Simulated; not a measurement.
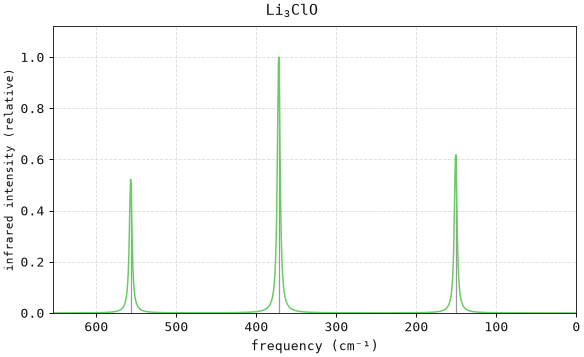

Computed with an electronic-structure code: perturbation theory at the zone centre of a relaxed insulator, optical modes (intensities summed over a level), dielectric tensors and Born charges, a negative frequency is imaginary, spin-unpolarised plane waves. Level: PBEsol.

| setting | value |
| --- | --- |
| periodic directions | 3 |
| potentials | PAW |
| wave cutoff | 420 eV |
| k mesh | 6×6×6 |

The given structure:
```yaml
crystal:
  lattice:
    - [3.84015, 0.00000, 0.00000]
    - [0.00000, 3.84015, 0.00000]
    - [0.00000, 0.00000, 3.84015]
  atoms:
    - { symbol: Li, position: [0.00000, 0.50000, 0.50000] }
    - { symbol: Li, position: [0.50000, 0.00000, 0.50000] }
    - { symbol: Li, position: [0.50000, 0.50000, 0.00000] }
    - { symbol: Cl, position: [0.00000, 0.00000, 0.00000] }
    - { symbol: O, position: [0.50000, 0.50000, 0.50000] }
```

Figure. Infrared spectrum of the zone-centre phonons for Li₃ClO, space group Pm-3m (No. 221). Lines are broadened by Lorentzians of 4 cm⁻¹ full width; the spectrum is scaled to its strongest line. These are zero-field (TO) frequencies; inactive modes don't show.

The strongest infrared line is at 372.0 cm⁻¹, followed by 150.9 (62 % of it) and 557.1 (51 % of it).

Input file:
```
crystal:
  lattice:
    - [3.8401511857, 0.0, 0.0]
    - [0.0, 3.8401511857, 0.0]
    - [0.0, 0.0, 3.8401511857]
  atoms:
    - { symbol: Li, position: [0.0, 0.5, 0.5] }
    - { symbol: Li, position: [0.5, 0.0, 0.5] }
    - { symbol: Li, position: [0.5, 0.5, 0.0] }
    - { symbol: Cl, position: [0.0, 0.0, 0.0] }
    - { symbol: O, position: [0.5, 0.5, 0.5] }
kpoints:
  mp_grid: { grid: [6, 6, 6] }
hamiltonian:
  xc: pbesol
scf:
  occupations: { method: fixed }
phonons:
  method: dfpt
  dielectric: true
  qpoints: [[0, 0, 0]]
  rigid_motions: translations
```

Launched with:
```bash
dft run input.yaml --threads 4 --pin off --max-ram 5529MiB --backend cpu --events-out ev --progress --plain --runs-dir out
```

The PBEsol phonon run behind this took 15 s (wall time) on 4 threads of Intel Xeon Platinum 8375C (Ice Lake), with a peak memory of 0.66 GiB. The host was shared with other jobs. The program was a development build.
